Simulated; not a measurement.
# Geometry relaxation, with input and output: Hf$_{2}$S (part 2 of 2)

The same run, continued: Hf$_{2}$S (P6₃/mmc, 6 atoms in the cell); DFT PBEsol+D3(BJ), scalar-relativistic, plane waves, PAW, no spin polarisation; cutoff 420 eV, 12×12×4 k-mesh, Gaussian smearing of 0.1 eV. The structure derives from a Materials Project entry. It belongs to a series of runs on one base structure; here: dispersion relaxed: D3(BJ).

Geometry of the input (Å; fractional positions):
```
3.3743  0.0000  0.0000
-1.6871  2.9222  0.0000
0.0000  0.0000  11.7174
Hf 0.6667  0.3333  0.8998
Hf 0.3333  0.6667  0.3998
Hf 0.6667  0.3333  0.6002
Hf 0.3333  0.6667  0.1002
S  0.0000  0.0000  0.7500
S  0.0000  0.0000  0.2500
```

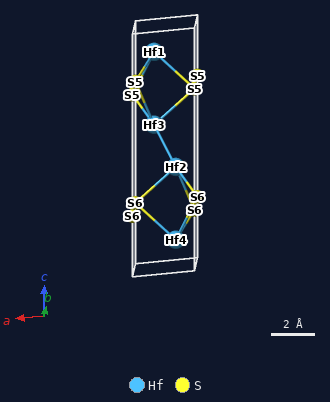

Fig. 1: The geometry at step 3 of the log (ball-and-stick view of the cell of the calculation, seen at an oblique angle; atoms are numbered from 1 in the order of the input).

## Log, continued
```
SCF iter   1: F=—  HF=-64171.477206 eV  |F-HF|=—  |Δ(HF+E_count)|=         —  Δρ=1.68e-4  dr2=1.56e-4  ethr=1.43e-7  ⟨swp⟩=1.9  Hψ=13451  notcnv=0
preconditioner: auto → Kerker (q_TF=auto, 2.753 Å⁻¹)  [metal: Δε(μ)=0.005 eV  Ē_g=17.113 eV  σ=0.100 eV  W_gap=0.03  n_scr=52 (ndim 8)  ℏωp=36.8 eV  f_vac=0.000  D(μ)=3.05/eV (n_scr^D=14)]
SCF iter   2: F=—  HF=-64171.477201 eV  |F-HF|=—  |Δ(HF+E_count)|=   5.15e-6  Δρ=1.09e-4  dr2=7.64e-5  ethr=1.34e-7  ⟨swp⟩=1.0  Hψ=3991  notcnv=0
SCF iter   3: F=—  HF=-64171.477221 eV  |F-HF|=—  |Δ(HF+E_count)|=   2.02e-5  Δρ=2.99e-5  dr2=2.02e-6  ethr=6.58e-8  ⟨swp⟩=2.0  Hψ=4595  notcnv=0
SCF iter   4: F=—  HF=-64171.477214 eV  |F-HF|=—  |Δ(HF+E_count)|=   6.97e-6  Δρ=2.41e-5  dr2=6.40e-7  ethr=1.74e-9  ⟨swp⟩=2.0  Hψ=7304  notcnv=0
SCF iter   5: F=—  HF=-64171.477214 eV  |F-HF|=—  |Δ(HF+E_count)|=   9.05e-7  Δρ=7.62e-6  dr2=6.74e-8  ethr=5.52e-10  ⟨swp⟩=2.0  Hψ=7299  notcnv=0
SCF iter   6: F=-64171.477214 eV  HF=-64171.477214 eV  |F-HF|=2.54e-9  |Δ(HF+E_count)|=   1.47e-8  Δρ=2.19e-6  dr2=5.05e-9  ethr=4.63e-11  ⟨swp⟩=4.6  Hψ=14519  notcnv=0
SCF 6 converged in 6 iterations: F = -64171.477214 eV  dr2 = 5.05e-9
relax step   6: F+E_penalty+E_count = -64171.47721353 eV  Δ(F+E_penalty+E_count) = -3.818e-5 eV  max|allowed force component| = 6.741e-5 eV/Å  Δτ_max = 0.0010 Å  P = +0.000 GPa  Ω = 109.831 Å³  energy of the carried Pulay correction = +1.321e-3 eV  (6 SCF iters, dr2 threshold 5.37e-8 eV, accepted)
Initial wavefunctions: pseudopotential atomic-orbital guess (no wavefunctions were taken with the density)
iter 1 solved again at ethr=9.66e-8 eV; its pass at ethr=3.10e-3 eV (dr2=1.12e-4 eV) is discarded
SCF iter   1: F=—  HF=-64171.475808 eV  |F-HF|=—  |Δ(HF+E_count)|=         —  Δρ=5.53e-5  dr2=4.41e-7  ethr=9.66e-8  ⟨swp⟩=3.1  Hψ=24282  notcnv=0
preconditioner: auto → Kerker (q_TF=auto, 2.753 Å⁻¹)  [metal: Δε(μ)=0.006 eV  Ē_g=17.113 eV  σ=0.100 eV  W_gap=0.03  n_scr=52 (ndim 8)  ℏωp=36.8 eV  f_vac=0.000  D(μ)=3.05/eV (n_scr^D=14)]
SCF iter   2: F=—  HF=-64171.475844 eV  |F-HF|=—  |Δ(HF+E_count)|=   3.55e-5  Δρ=4.36e-5  dr2=1.08e-6  ethr=3.80e-10  ⟨swp⟩=3.2  Hψ=9616  notcnv=0
SCF iter   3: F=—  HF=-64171.475844 eV  |F-HF|=—  |Δ(HF+E_count)|=   2.96e-7  Δρ=2.38e-5  dr2=2.53e-7  ethr=3.80e-10  ⟨swp⟩=2.0  Hψ=7295  notcnv=0
SCF iter   4: F=—  HF=-64171.475844 eV  |F-HF|=—  |Δ(HF+E_count)|=   2.87e-8  Δρ=3.19e-6  dr2=6.44e-9  ethr=2.18e-10  ⟨swp⟩=3.0  Hψ=7176  notcnv=0
SCF iter   5: F=—  HF=-64171.475844 eV  |F-HF|=—  |Δ(HF+E_count)|=  5.68e-10  Δρ=6.00e-7  dr2=1.68e-10  ethr=5.55e-12  ⟨swp⟩=2.0  Hψ=7304  notcnv=0
SCF iter   6: F=-64171.475844 eV  HF=-64171.475844 eV  |F-HF|=0.00e0  |Δ(HF+E_count)|=  1.46e-10  Δρ=1.07e-7  dr2=1.49e-11  ethr=1.00e-12  ⟨swp⟩=5.7  Hψ=17721  notcnv=0
SCF 7 converged in 6 iterations: F = -64171.475844 eV  dr2 = 1.49e-11
relax step   7: F+E_penalty+E_count = -64171.47584355 eV  Δ(F+E_penalty+E_count) = +1.370e-3 eV  max|allowed force component| = 2.122e-4 eV/Å  Δτ_max = 0.0000 Å  P = +0.002 GPa  Ω = 109.831 Å³  stress off target by 3.43e-3 GPa  SCF on the basis re-selected at this cell (its energy is not comparable with the rows above)  (6 SCF iters)
basis re-selected at this cell: Δ(F+E_penalty+E_count) = +1.370e-3 eV, ΔP = +0.002 GPa vs the last step (what re-selecting the basis moved, of the pressure what is left beyond the Pulay correction that the steps carried, after the strain that the cell walked since its last selection, with what the two solves' SCF thresholds leave and, on support functions, any second-order correction that the steps lacked; it is no measure of the basis error at this ecutwfc). This SCF's stress stands 3.43e-3 GPa from its target on what of the cell is left free (relax.cell.stress_tol is 5.00e-2 GPa) and its largest allowed force component is 2.12e-4 eV/Å (relax.f_tol is 1.00e-2 eV/Å): within both
SCF converged after 6 iterations
Free energy (F): -64171.475844 eV
Harris-Foulkes:  -64171.475844 eV  (|F-HF|=0.00e0)
Internal energy: -64171.460612 eV  (E = F + TS)
E sigma→0 (E₀):  -64171.468228 eV
Entropy (-TS):   -0.015231 eV (-2.539 meV/atom)
Fermi energy:    19.336393 eV
--- Per-component energies (eV) ---
  E_band       = 196.778208
  E_kinetic    = 1922.710422
  E_local      = -21711.832521  (includes V_loc(G=0)·N_el)
  E_nonlocal   = -4897.621744
  E_hartree    = 10231.871132
  E_xc         = -1389.347591
  E_vxc        = -1247.039495  (∫ρ·V_xc dr)
  E_paw        = -28398.047469  (= ΣΔE_a)
  E_vpaw       = 5666.819013  (= ΣTr[D̂ρ^β])
  E_aug_tail   = -0.000003  (compensation charges beyond the density's cutoff)
  E_ewald      = -19931.339455
  E_disp       = -2.981648  (pairwise vdW)
  E_core_change = 5.128265  (= ΣΔE_core)
  E_smearing   = -0.015231  (= −TS)
  E_closure    = 0.000000  (closes the sum)
  Σ components = -64171.475844   (vs F -64171.475844, Δ=0.00e0)
--- Forces (eV/Å), atoms counted from 1 ---
  atom   1  Hf     0.00000000     0.00000000     0.00021221
  atom   2  Hf    -0.00000000    -0.00000000     0.00021221
  atom   3  Hf    -0.00000000     0.00000000    -0.00021221
  atom   4  Hf    -0.00000000    -0.00000000    -0.00021221
  atom   5  S     -0.00000000    -0.00000000     0.00000000
  atom   6  S     -0.00000000     0.00000000    -0.00000000
  max |Σ_I F_I| component: 8.79e-17 eV/Å
--- Stress (GPa, compression-positive) ---
        0.002027      -0.000000      -0.000000
       -0.000000       0.002027       0.000000
       -0.000000       0.000000       0.003425
  P = ⅓ Tr σ = 0.0025 GPa (0.025 kbar)
--- Band table (eV; the first three rows and the last of 57) ---
  k-point 0: bands = ["-42.6612", "-42.6572", "-42.6070", "-42.6030", "-11.8016", "-11.6552", "-11.2910", "-11.1650", "-11.1650", "-11.1535", "-11.1535", "-11.1290", "-11.0574", "-11.0574", "-11.0456", "-11.0456", "3.7362", "3.8815", "7.3647", "7.3707", "7.3707", "7.3796", "7.3844", "7.3844", "7.3854", "7.3854", "7.3915", "7.3915", "7.3958", "7.3965", "7.4075", "7.4162", "7.4188", "7.4208", "7.4208", "7.4220", "7.4225", "7.4225", "7.4295", "7.4295", "7.4374", "7.4374", "7.4680", "7.4681", "7.4720", "7.4720", "11.2659", "12.2164", "14.7765", "15.9006", "15.9006", "16.1074", "16.1074", "16.1436", "17.8812", "19.2262", "19.2643", "19.8229", "19.8229", "19.9074", "19.9074", "20.2080", "20.2080", "21.2768", "21.2768", "21.9627", "22.4154", "22.4154", "22.7283", "22.7283"]
  k-point 1: bands = ["-42.6606", "-42.6578", "-42.6064", "-42.6036", "-11.7848", "-11.6837", "-11.2602", "-11.1634", "-11.1634", "-11.1553", "-11.1553", "-11.1481", "-11.0555", "-11.0555", "-11.0472", "-11.0472", "3.7569", "3.8596", "7.3659", "7.3722", "7.3722", "7.3758", "7.3814", "7.3814", "7.3866", "7.3866", "7.3905", "7.3905", "7.3968", "7.3991", "7.4061", "7.4134", "7.4207", "7.4230", "7.4232", "7.4232", "7.4234", "7.4234", "7.4292", "7.4292", "7.4356", "7.4356", "7.4681", "7.4681", "7.4720", "7.4720", "11.3764", "12.0330", "15.0176", "15.9289", "15.9289", "15.9719", "16.0749", "16.0749", "17.9481", "18.6313", "19.7524", "19.7524", "19.8436", "19.8436", "19.9833", "20.4794", "20.4794", "21.3481", "21.3481", "21.5250", "22.0451", "22.0451", "22.5090", "22.5090"]
  k-point 2: bands = ["-42.6593", "-42.6593", "-42.6050", "-42.6050", "-11.7395", "-11.7395", "-11.1989", "-11.1989", "-11.1595", "-11.1595", "-11.1595", "-11.1595", "-11.0512", "-11.0512", "-11.0512", "-11.0512", "3.8076", "3.8076", "7.3698", "7.3698", "7.3763", "7.3763", "7.3763", "7.3763", "7.3885", "7.3885", "7.3885", "7.3885", "7.3991", "7.3991", "7.4085", "7.4085", "7.4230", "7.4230", "7.4249", "7.4249", "7.4249", "7.4249", "7.4313", "7.4313", "7.4313", "7.4313", "7.4681", "7.4681", "7.4720", "7.4720", "11.6720", "11.6720", "15.5246", "15.5246", "15.9998", "15.9998", "15.9998", "15.9998", "18.1901", "18.1901", "19.7512", "19.7512", "19.7512", "19.7512", "20.7762", "20.7762", "21.0119", "21.0119", "21.0119", "21.0119", "22.0958", "22.0958", "22.0958", "22.0958"]
  k-point 56: bands = ["-42.6074", "-42.6074", "-42.6037", "-42.6037", "-11.5930", "-11.5930", "-11.5485", "-11.5485", "-11.5303", "-11.5303", "-11.3191", "-11.3191", "-11.2337", "-11.2337", "-11.1782", "-11.1782", "5.1484", "5.1484", "7.3819", "7.3819", "7.3927", "7.3927", "7.3951", "7.3951", "7.3962", "7.3962", "7.4039", "7.4039", "7.4067", "7.4067", "7.4129", "7.4129", "7.4140", "7.4140", "7.4186", "7.4186", "7.4276", "7.4276", "7.4313", "7.4313", "7.4539", "7.4539", "7.4541", "7.4541", "7.4809", "7.4809", "12.6339", "12.6339", "12.9134", "12.9134", "13.6506", "13.6506", "17.5877", "17.5877", "18.1168", "18.1168", "18.6211", "18.6211", "19.4726", "19.4726", "21.6143", "21.6143", "22.3238", "22.3238", "22.8299", "22.8299", "23.5785", "23.5785", "23.7648", "23.7648"]
--- Relaxed structure (6 steps of the walk, 5 accepted, 1 SCFs on fresh bases) ---
  F+E_penalty+E_count = -64171.47584355 eV   max|allowed force component| = 2.122e-4 eV/Å   (the final SCF, on the basis selected at the relaxed cell)
  cell:  # Å, volume = 109.8312 Å³
    - [3.306995465478982, 8.061266928498282e-34, -8.00567198416381e-34]
    - [-1.653497732739491, 2.863942083304743, 4.002835992081905e-34]
    - [-2.78002686467258e-33, -6.1778374770501775e-34, 11.596530805500693]
  atoms:
    - { symbol: Hf, position: [0.6666666666666666, 0.3333333333333333, 0.8989175883188458] }
    - { symbol: Hf, position: [0.3333333333333333, 0.6666666666666666, 0.39891758831884566] }
    - { symbol: Hf, position: [0.6666666666666666, 0.3333333333333333, 0.6010824116811543] }
    - { symbol: Hf, position: [0.3333333333333333, 0.6666666666666666, 0.10108241168115427] }
    - { symbol: S, position: [1.8668406371167947e-33, -2.965801307180563e-34, 0.7499999999999999] }
    - { symbol: S, position: [-1.8590271252069843e-33, 3.1854902928976415e-34, 0.25] }
```

## Trajectory as extended XYZ (Å, eV, eV/Å), 7 frames, from step=1 to step=7
```
6
Lattice="3.3743 0.0000 0.0000 -1.6871 2.9222 0.0000 0.0000 0.0000 11.7174" Properties=species:S:1:pos:R:3:forces:R:3 step=1 energy=-64171.34376 pressure_GPa=-6.81
Hf    1.6871    0.9741   10.5435    0.0000   0.0000  -0.1862
Hf    0.0000    1.9481    4.6848    0.0000   0.0000  -0.1862
Hf    1.6871    0.9741    7.0327    0.0000   0.0000   0.1862
Hf    0.0000    1.9481    1.1739    0.0000   0.0000   0.1862
S     0.0000    0.0000    8.7881    0.0000   0.0000   0.0000
S     0.0000    0.0000    2.9294    0.0000   0.0000   0.0000
6
Lattice="3.2078 0.0000 0.0000 -1.6039 2.7780 0.0000 0.0000 0.0000 11.4179" Properties=species:S:1:pos:R:3:forces:R:3 step=2 energy=-64171.04836 pressure_GPa=13.07 accepted=F
Hf    1.6039    0.9260   10.3255    0.0000   0.0000  -1.2324
Hf    0.0000    1.8520    4.6166    0.0000   0.0000  -1.2324
Hf    1.6039    0.9260    6.8014    0.0000   0.0000   1.2324
Hf    0.0000    1.8520    1.0924    0.0000   0.0000   1.2324
S     0.0000    0.0000    8.5634    0.0000   0.0000   0.0000
S     0.0000    0.0000    2.8545    0.0000   0.0000   0.0000
6
Lattice="3.3066 0.0000 0.0000 -1.6533 2.8636 0.0000 0.0000 0.0000 11.6858" Properties=species:S:1:pos:R:3:forces:R:3 step=3 energy=-64171.46799 pressure_GPa=-1.30
Hf    1.6533    0.9545   10.5170    0.0000   0.0000  -0.1506
Hf    0.0000    1.9091    4.6741    0.0000   0.0000  -0.1506
Hf    1.6533    0.9545    7.0117    0.0000   0.0000   0.1506
Hf    0.0000    1.9091    1.1688    0.0000   0.0000   0.1506
S     0.0000    0.0000    8.7643    0.0000   0.0000   0.0000
S     0.0000    0.0000    2.9214    0.0000   0.0000   0.0000
6
Lattice="3.3125 0.0000 0.0000 -1.6562 2.8687 0.0000 0.0000 0.0000 11.6132" Properties=species:S:1:pos:R:3:forces:R:3 step=4 energy=-64171.47397 pressure_GPa=-0.73
Hf    1.6562    0.9562   10.4473    0.0000   0.0000  -0.1199
Hf    0.0000    1.9124    4.6407    0.0000   0.0000  -0.1199
Hf    1.6562    0.9562    6.9725    0.0000   0.0000   0.1199
Hf    0.0000    1.9124    1.1659    0.0000   0.0000   0.1199
S     0.0000    0.0000    8.7099    0.0000   0.0000   0.0000
S     0.0000    0.0000    2.9033    0.0000   0.0000   0.0000
6
Lattice="3.3059 0.0000 0.0000 -1.6529 2.8630 0.0000 0.0000 0.0000 11.5944" Properties=species:S:1:pos:R:3:forces:R:3 step=5 energy=-64171.47717 pressure_GPa=0.13
Hf    1.6529    0.9543   10.4234    0.0000   0.0000  -0.0130
Hf    0.0000    1.9086    4.6262    0.0000   0.0000  -0.0130
Hf    1.6529    0.9543    6.9683    0.0000   0.0000   0.0130
Hf    0.0000    1.9086    1.1710    0.0000   0.0000   0.0130
S     0.0000    0.0000    8.6958    0.0000   0.0000   0.0000
S     0.0000    0.0000    2.8986    0.0000   0.0000   0.0000
6
Lattice="3.3070 0.0000 0.0000 -1.6535 2.8639 0.0000 0.0000 0.0000 11.5965" Properties=species:S:1:pos:R:3:forces:R:3 step=6 energy=-64171.47721 pressure_GPa=0.00
Hf    1.6535    0.9546   10.4243    0.0000   0.0000  -0.0001
Hf    0.0000    1.9093    4.6261    0.0000   0.0000  -0.0001
Hf    1.6535    0.9546    6.9705    0.0000   0.0000   0.0001
Hf    0.0000    1.9093    1.1722    0.0000   0.0000   0.0001
S     0.0000    0.0000    8.6974    0.0000   0.0000   0.0000
S     0.0000    0.0000    2.8991    0.0000   0.0000   0.0000
6
Lattice="3.3070 0.0000 0.0000 -1.6535 2.8639 0.0000 0.0000 0.0000 11.5965" Properties=species:S:1:pos:R:3:forces:R:3 step=7 energy=-64171.47584 pressure_GPa=0.00
Hf    1.6535    0.9546   10.4243    0.0000   0.0000   0.0002
Hf    0.0000    1.9093    4.6261    0.0000   0.0000   0.0002
Hf    1.6535    0.9546    6.9705    0.0000   0.0000  -0.0002
Hf    0.0000    1.9093    1.1722    0.0000   0.0000  -0.0002
S     0.0000    0.0000    8.6974    0.0000   0.0000   0.0000
S     0.0000    0.0000    2.8991    0.0000   0.0000   0.0000
```

## Summary

- outcome: converged
- space group (tolerance 0.01 Å): P6₃/mmc (194)
- electrons treated: 116
- free energy: −64171.4758 eV
- Fermi energy: 19.336 eV
- gap on the k-point mesh: none (metallic)
- pressure: 0.00 GPa
- final volume: 109.83 Å³
- largest force (length of the vector) at the end: under 0.001 eV/Å
- final cell: a = 3.307 Å, b = 3.307 Å, c = 11.597 Å, α = 90.00°, β = 90.00°, γ = 120.00°
- hardware: 1 thread of Intel Xeon @ 2.70GHz, 189 GiB of memory available, shared host
- wall time: 4.5 min
- peak memory: 0.65 GiB

## Remarks

Spin–orbit coupling is left out, which matters for Hf.
